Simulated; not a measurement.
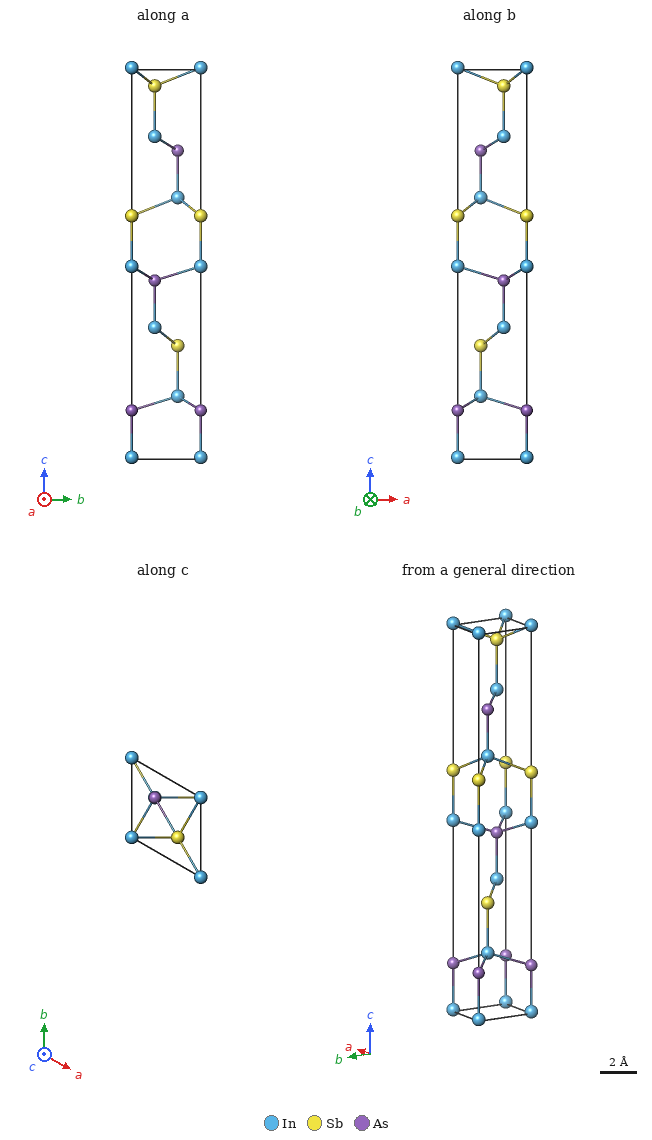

The crystal in a ball-and-stick representation, seen along the a axis, along the b axis, along the c axis and from a general direction. The parallelepiped is the conventional unit cell.

The cell is given by a = 4.54 Å, b = 4.54 Å, c = 22.20 Å, α = 90.00°, β = 90.00°, γ = 120.00°.

Question: What ratio of elements does the structure have?

Answer: In$_{2}$SbAs. The cell holds 6 In, 3 Sb, 3 As, counting shared atoms by their share.

Question: What is the coordination of As?

Answer: Each As has four In in a tetrahedral arrangement at about 2.7 Å.

Question: Is the bonded network molecular, chain-like, layered or three-dimensional?

Answer: The bonds build a three-dimensional framework.

It derives from a structure listed in the Materials Project. Earlier steps of the study, as a rule a relaxation of our own, may have changed the cell and positions, so they can lie some per cent off the listed ones. It was run through an electronic-structure code as a DFT input.

A run of the r2SCAN single point behind this (4 atoms in its input) took 15 s on one thread of Intel Xeon Platinum 8488C (Sapphire Rapids), with a peak memory of 0.79 GiB. The host was shared, so the time is rough. The program was a development build.
